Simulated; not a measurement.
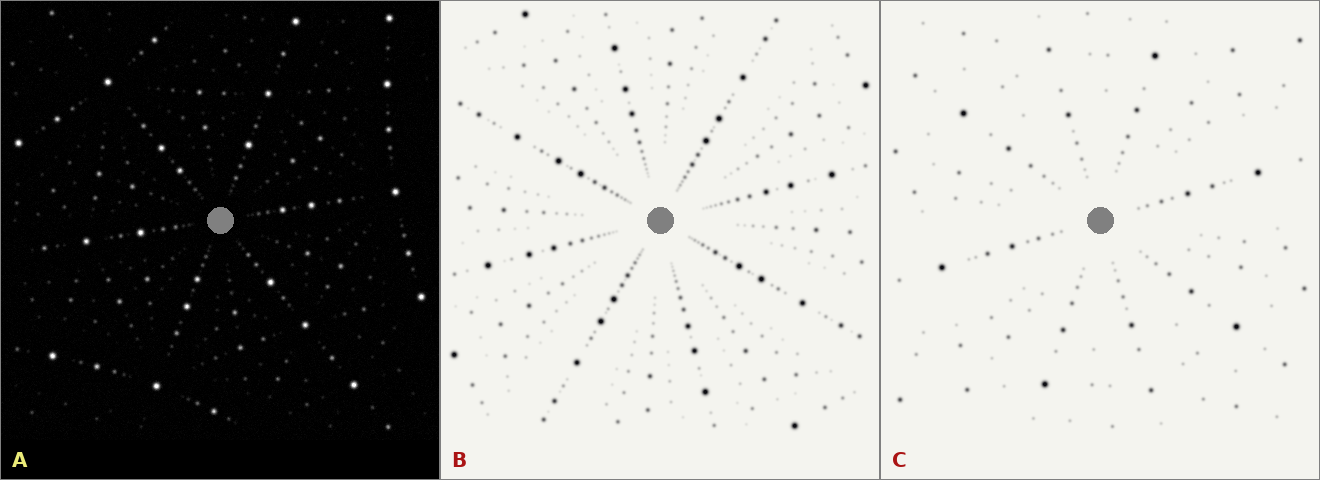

Simulated back-reflection Laue patterns (white X-rays, 0.45 to 2.2 Å, flat plate covering ±45° about the beam, kinematic intensities, seen from the source). Crystal: BaTiO₃, space group Pm-3m (No. 221), a = 3.99 Å. Structure: coordinates from a relaxation with the program, DFT, PAW plane waves, r2scan.

Q: The directions [001], [110], [111] point towards the source, in some order. Which is which?

A: A: [111], symmetry 3m (a threefold axis with three mirror lines). B: [001], symmetry 4mm (a fourfold axis with mirror lines). C: [110], symmetry 2mm (a twofold axis with two mirror lines). The Laue class is m-3m.

The run behind this (10 atoms in its input) took 2.9 min of wall time on 2 threads of Arm Neoverse N1, with a peak memory of 0.77 GiB. The host was shared, so the time is rough. The program was a development build.
